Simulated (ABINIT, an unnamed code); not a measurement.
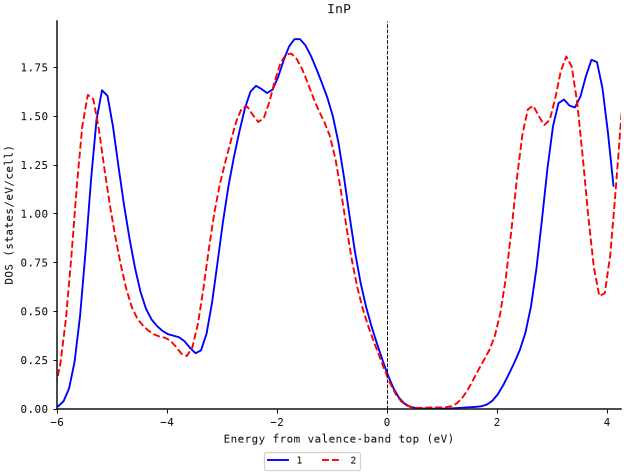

Total densities of states of zincblende InP, space group F-43m (No. 216), 2 atoms in the primitive cell (cubic a = 5.861 Å), by two methods on the same cell. The DOS curves are built from the levels of the k mesh with Gaussians 0.55 eV wide, which also blur the band edges; ripples of that width can come from the mesh. Each is counted from its own valence-band top.

> Which curve is which? The methods: RPBE (unnamed code), TB-mBJ (ABINIT).

1 is TB-mBJ (ABINIT); 2 is RPBE (unnamed code). TB-mBJ (ABINIT) gives a gap of 1.56 eV and RPBE (unnamed code) gives a gap of 0.85 eV.

Settings. TB-mBJ (ABINIT): JTH PAW LDA v2.0, no spin polarisation, no spin-orbit coupling, 8×8×8 k mesh, 707 eV cutoff, Fermi-Dirac smearing of 0.05 eV (ABINIT 10.8.3 (patched build)). RPBE (unnamed code): unnamed-code PAW, no spin polarisation, no spin-orbit coupling, 8×8×8 k mesh, 420 eV cutoff, Fermi-Dirac smearing of 0.05 eV (unnamed code).

Gaps are the smallest over all k points computed. The two runs differ in program as well. Spin-orbit coupling is left out, which matters for In. The PAW data sets were made with another functional. LDA, GGA and most meta-GGA functionals understate gaps. TB-mBJ (ABINIT): the constant c of TB-mBJ comes from the pseudo density here, which moves gaps by up to 0.3 eV between sets of potentials.

Wall times with 2 atoms in the input: RPBE band structure in the unnamed code, 3.4 s on 2 threads, on Arm Neoverse V2. The times give a sense of scale. The hosts were shared, and the unnamed code was a development build.
